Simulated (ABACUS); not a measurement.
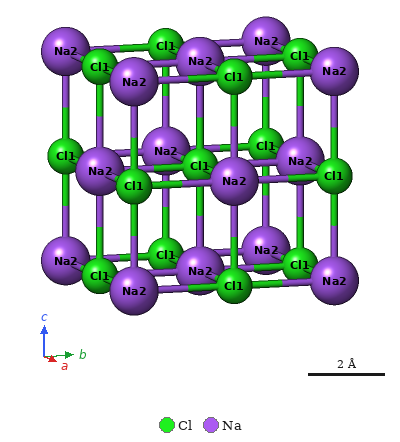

Fig. 1: The structure as given in the input (ball-and-stick view of the cell 4 times as large as that of the calculation, set on its symmetry axes, seen slightly off an axis; atoms are numbered from 1 in the order of the input). Near neighbours in the crystal (not all of them lie inside the picture): Cl has 6 Na at 2.79 Å; Na has 6 Cl at 2.79 Å.

**Electronic-structure run of NaCl (part 1 of 2)**

System: NaCl (2 atoms in the cell).
Method: Kohn-Sham DFT of a periodic cell, revTPSS, SG15 ONCV 1.2 PBE, no spin polarisation (ABACUS 3.10.1).

The structure derives from a Materials Project entry.

**What the program printed**
```
ABACUS v3.10.1

               Atomic-orbital Based Ab-initio Computation at UStc

 ------------------------------------------------------------------------------------

 READING GENERAL INFORMATION
                           global_out_dir = OUT.NaCl/
                           global_in_card = INPUT
                               pseudo_dir = ./
                              orbital_dir =
                                    DSIZE = 4
                                    GSIZE = 1

 READING UNITCELL INFORMATION
                                    ntype = 2
                  lattice constant (Bohr) = 1.88973
              lattice constant (Angstrom) = 1

 READING ATOM TYPE 1
                               atom label = Cl
                      L=0, number of zeta = 1
                      L=1, number of zeta = 1
                      L=2, number of zeta = 1
             number of atom for this type = 1

 READING ATOM TYPE 2
                               atom label = Na
                      L=0, number of zeta = 1
                      L=1, number of zeta = 1
                      L=2, number of zeta = 1
             number of atom for this type = 1

                        TOTAL ATOM NUMBER = 2
CARTESIAN COORDINATES ( UNIT =       1.889726124600 Bohr ).
    atom                   x                   y                   z     mag                  vx                  vy                  vz
tauc_Cl1            2.7940632177        2.7940632177        2.7940632177  0.0000        0.0000000000        0.0000000000        0.0000000000
tauc_Na1            0.0000000000        0.0000000000        0.0000000000  0.0000        0.0000000000        0.0000000000        0.0000000000

                          Volume (Bohr^3) = 294.398
                             Volume (A^3) = 43.6253

 Lattice vectors: (Cartesian coordinate: in unit of a_0)
                   +0            +2.79406            +2.79406
             +2.79406                  +0            +2.79406
             +2.79406            +2.79406                  +0
 Reciprocal vectors: (Cartesian coordinate: in unit of 2 pi/a_0)
            -0.178951           +0.178951           +0.178951
            +0.178951           -0.178951           +0.178951
            +0.178951           +0.178951           -0.178951
 The esolver type has been set to : ksdft_pw

                PAO radial cut off (Bohr) = 10

 Read in pseudopotential file is Cl_ONCV_PBE-1.2.upf
                     pseudopotential type = NC
          exchange-correlation functional = PBE
                 nonlocal core correction = 0
                        valence electrons = 7
                                     lmax = 1
                           number of zeta = 0
                     number of projectors = 4
                           L of projector = 0
                           L of projector = 0
                           L of projector = 1
                           L of projector = 1
 XC functional updated to : MGGA_X_REVTPSS+MGGA_C_REVTPSS
          exchange-correlation functional = MGGA_X_REVTPSS+MGGA_C_REVTPSS
                PAO radial cut off (Bohr) = 10

 Read in pseudopotential file is Na_ONCV_PBE-1.2.upf
                     pseudopotential type = NC
          exchange-correlation functional = PBE
                 nonlocal core correction = 0
                        valence electrons = 9
                                     lmax = 1
                           number of zeta = 0
                     number of projectors = 4
                           L of projector = 0
                           L of projector = 0
                           L of projector = 1
                           L of projector = 1
 XC functional updated to : MGGA_X_REVTPSS+MGGA_C_REVTPSS
          exchange-correlation functional = MGGA_X_REVTPSS+MGGA_C_REVTPSS
     initial pseudo atomic orbital number = 0

 SETUP THE ELECTRONS NUMBER
            electron number of element Cl = 7
      total electron number of element Cl = 7
            electron number of element Na = 9
      total electron number of element Na = 9
            AUTOSET number of electrons:  = 16
                           occupied bands = 8
                                   NBANDS = 18
                                   NLOCAL = 18

%%%%%%%%%%%%%%%%%%%%%%%%%%%%%%%%%%%%%%%%%%%%%%%%%%%%%%%%%%%%%%%%%%%%%%%%%%%%%%%%%%%%%%%%%%%%%%%%%%%%%%%%%%
 Warning: the number of valence electrons in pseudopotential > 1 for Na: [Ne] 3s1
 Pseudopotentials with additional electrons can yield (more) accurate outcomes, but may be less efficient.
 If you're confident that your chosen pseudopotential is appropriate, you can safely ignore this warning.
%%%%%%%%%%%%%%%%%%%%%%%%%%%%%%%%%%%%%%%%%%%%%%%%%%%%%%%%%%%%%%%%%%%%%%%%%%%%%%%%%%%%%%%%%%%%%%%%%%%%%%%%%%

 SETUP THE PLANE WAVE BASIS
 energy cutoff for charge/potential (unit:Ry) = 412
            fft grid for charge/potential = [ 50, 50, 50 ]
                        fft grid division = [ 1, 1, 1 ]
        big fft grid for charge/potential = [ 50, 50, 50 ]
                                     nbxx = 125000
                                     nrxx = 125000

 SETUP PLANE WAVES FOR CHARGE/POTENTIAL
                    number of plane waves = 41559
                         number of sticks = 1585

 PARALLEL PW FOR CHARGE/POTENTIAL
     PROC   COLUMNS(POT)             PW
        1           1585          41559
 --------------- sum -------------------
        1           1585          41559
                            number of |g| = 390
                                  max |g| = 37.2432
                                  min |g| = 0

----------- Double Check Mixing Parameters Begin ------------
mixing_type: broyden
mixing_beta: 0.7
mixing_gg0: 1
mixing_gg0_min: 0.1
mixing_ndim: 8
----------- Double Check Mixing Parameters End ------------

 LATTICE VECTORS: (CARTESIAN COORDINATE: IN UNIT OF A0)
                   +0            +2.79406            +2.79406
             +2.79406                  +0            +2.79406
             +2.79406            +2.79406                  +0
                       right hand lattice = 1
                                   NORM_A = 3.9514
                                   NORM_B = 3.9514
                                   NORM_C = 3.9514
                           ALPHA (DEGREE) = 60
                           BETA  (DEGREE) = 60
                           GAMMA (DEGREE) = 60

 The lattice vectors have been changed (STRU_SIMPLE.cif)

(for optimal symmetric configuration:)
                             BRAVAIS TYPE = 3
                     BRAVAIS LATTICE NAME = 03. Cubic F (face-centered)
                                    ibrav = 3
                                    IBRAV = 3
                                  BRAVAIS = FACE CENTERED CUBIC
                       LATTICE CONSTANT A = 5.58813
Original cell was already a primitive cell.
                        ROTATION MATRICES = 48
              PURE POINT GROUP OPERATIONS = 48
                   SPACE GROUP OPERATIONS = 48
                              POINT GROUP = O_h
               POINT GROUP IN SPACE GROUP = O_h

 SETUP K-POINTS
                                    nspin = 1
                   Input type of k points = Monkhorst-Pack(Gamma)
                                   nkstot = 125
                       right hand lattice = 1
(for reciprocal lattice: )
                             BRAVAIS TYPE = 2
                     BRAVAIS LATTICE NAME = 02. Cubic I (body-centered)
                                    ibrav = 2
                       right hand lattice = 1
(for k-lattice: )
                             BRAVAIS TYPE = 2
                     BRAVAIS LATTICE NAME = 02. Cubic I (body-centered)
                                    ibrav = 2
                       right hand lattice = 1
                        ROTATION MATRICES = 48
                               nkstot_ibz = 10
K-POINTS REDUCTION ACCORDING TO SYMMETRY
     IBZ    DIRECT_X    DIRECT_Y    DIRECT_Z  WEIGHT  ibz2bz
       1  0.00000000  0.00000000  0.00000000  0.0080       0
       2  0.20000000  0.20000000  0.20000000  0.0640       1
       3  0.40000000  0.40000000  0.40000000  0.0640       2
       4  0.20000000  0.20000000  0.00000000  0.0480       6
       5  0.40000000  0.40000000  0.20000000  0.1920       7
       6 -0.40000000  0.40000000  0.40000000  0.1920       8
       7  0.40000000  0.20000000  0.20000000  0.0960       9
       8  0.40000000  0.40000000  0.00000000  0.0480      12
       9 -0.20000000  0.40000000  0.40000000  0.0960      13
      10 -0.40000000  0.40000000  0.20000000  0.1920      38

                               nkstot now = 10
[... K-POINTS DIRECT COORDINATES: 10 rows ...]

           k-point number in this process = 3
       minimum distributed K point number = 2
[... stars of the k points ...]

[... K-POINTS CARTESIAN COORDINATES: 3 rows ...]

[... K-POINTS DIRECT COORDINATES: 3 rows ...]

 SETUP PLANE WAVES FOR WAVE FUNCTIONS
     energy cutoff for wavefunc (unit:Ry) = 103
              fft grid for wave functions = [ 50, 50, 50 ]
                    number of plane waves = 5961
                         number of sticks = 433

 PARALLEL PW FOR WAVE FUNCTIONS
     PROC   COLUMNS(POT)             PW
        1            433           5961
 --------------- sum -------------------
        1            433           5961

 SETUP NONLOCAL PSEUDOPOTENTIALS IN PLANE WAVE BASIS
 Cl non-local projectors:
 projector 1 L=0
 projector 2 L=0
 projector 3 L=1
 projector 4 L=1
 Na non-local projectors:
 projector 1 L=0
 projector 2 L=0
 projector 3 L=1
 projector 4 L=1
      TOTAL NUMBER OF NONLOCAL PROJECTORS = 16

 Init Non-Local PseudoPotential table :
 Init Non-Local-Pseudopotential done.

                                     npwx = 5219

 -------------------------------------------
 SELF-CONSISTENT
 -------------------------------------------
                                 init_chg = atomic

 PW ALGORITHM --------------- ION=   1  ELEC=   1--------------------------------

 Notice: Threshold on eigenvalues was too large.
 hsover_error=0.16 > DRHO=0.0994921
 Origin diag ethr = 0.01
 New diag ethr = 0.000621825

 Density error is 0.0986123486462
                          Error Threshold = 0.000621825377836
----------------------------------------------------------
     Energy           Rydberg                 eV
----------------------------------------------------------
 E_KohnSham     -115.4651168638      -1570.9835095835
 E_Harris       -116.4879919872      -1584.9004396049
 E_Fermi        0.2666007202         3.6272888854
----------------------------------------------------------

 PW ALGORITHM --------------- ION=   1  ELEC=   2--------------------------------

 Density error is 0.00886496050626
                          Error Threshold = 0.000616327179039
----------------------------------------------------------
     Energy           Rydberg                 eV
----------------------------------------------------------
 E_KohnSham     -115.5322413807      -1571.8967854891
 E_Harris       -115.1683130734      -1566.9452868462
 E_Fermi        0.2652839182         3.6093728750
----------------------------------------------------------

 PW ALGORITHM --------------- ION=   1  ELEC=   3--------------------------------

 Density error is 0.0016891749676
                          Error Threshold = 5.54060031641e-05
----------------------------------------------------------
     Energy           Rydberg                 eV
```

Hardware: the revTPSS band structure behind this (2 atoms in its input) on 4 MPI ranks of Intel Xeon Platinum 8259CL (Skylake/Cascade Lake). Launch command: `OMP_NUM_THREADS=1 mpirun -np 4 abacus > log`.
